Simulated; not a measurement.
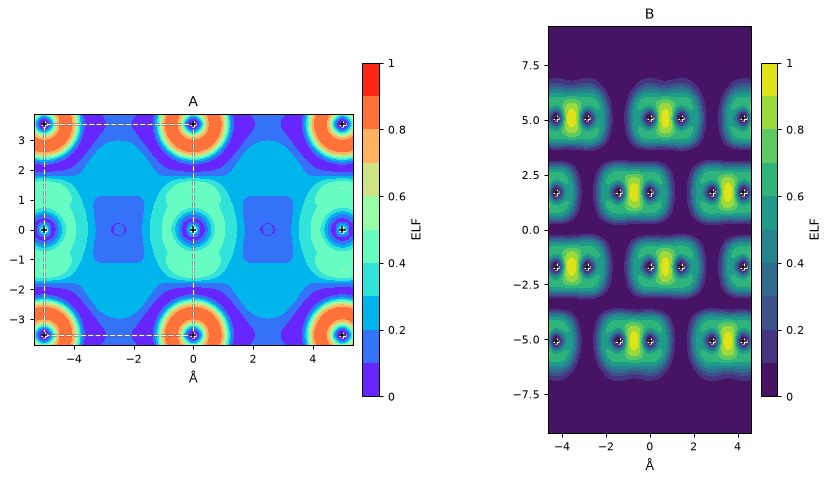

The ELF of 2 systems, each on a plane through atoms (crosses mark nuclei in the plane).

Method: DFT PBE+D3(BJ), scalar-relativistic, plane waves, PAW.

System 1: C (slab), the (110) plane of the calculation cell, a cut from vacuum to vacuum. 

```cif
data_structure
_symmetry_space_group_name_H-M 'P 1'
_symmetry_Int_Tables_number 1
_cell_length_a 2.4651
_cell_length_b 2.4651
_cell_length_c 46.2325
_cell_angle_alpha 90.000
_cell_angle_beta 90.000
_cell_angle_gamma 120.000
_cell_volume 243.31
loop_
_atom_site_label
_atom_site_type_symbol
_atom_site_fract_x
_atom_site_fract_y
_atom_site_fract_z
_atom_site_occupancy
C1 C 0.00000 0.00000 0.39023 1
C2 C 0.66667 0.33333 0.39023 1
C3 C 0.00000 0.00000 0.46345 1
C4 C 0.33333 0.66667 0.46346 1
C5 C 0.00000 0.00000 0.53655 1
C6 C 0.66667 0.33333 0.53654 1
C7 C 0.00000 0.00000 0.60977 1
C8 C 0.33333 0.66667 0.60977 1
```

System 2: SrBi₃, the (101) plane of the conventional cell. Space group Pm-3m; a cell that goes back to a database of computed crystals (as listed there, or changed since), not necessarily the ambient phase; computed without spin polarisation.

```
Sr Bi
1.0
     4.99446    0.00000    0.00000
     0.00000    4.99446    0.00000
     0.00000    0.00000    4.99446
Sr Bi
1 3
Cartesian
  0.0000 0.0000 0.0000
  2.4972 2.4972 0.0000
  2.4972 0.0000 2.4972
  0.0000 2.4972 2.4972
```

> Which map belongs to which system?

Panel A is system 2, SrBi₃: the plane holds Sr and Bi. Sr–Bi (3.53 Å): the ELF peaks at about 0.50 in the valence shell of Bi, 1.4 Å from its nucleus, and drops to about 0.05 between the two atoms; no shared electron pair shows on this line. Panel B is system 1, C: the plane holds C. C–C (1.42 Å): the ELF peaks at about 0.95 between the atoms (a covalent bond).

Timing: of two timed runs behind this (PBE+D3(BJ) cell relaxation; inputs of 4 to 8 atoms), the shorter needed 6.9 s of wall time and the longer 41 s, on 2 threads of AMD EPYC 9R45 (Zen 5) or Arm Neoverse N1. Launch command: `dft run input.yaml --threads 2 --pin off --max-ram 5120MiB --backend cpu --events-out ev --progress --plain --runs-dir out`. The hosts were shared with other jobs. The program was a development build.
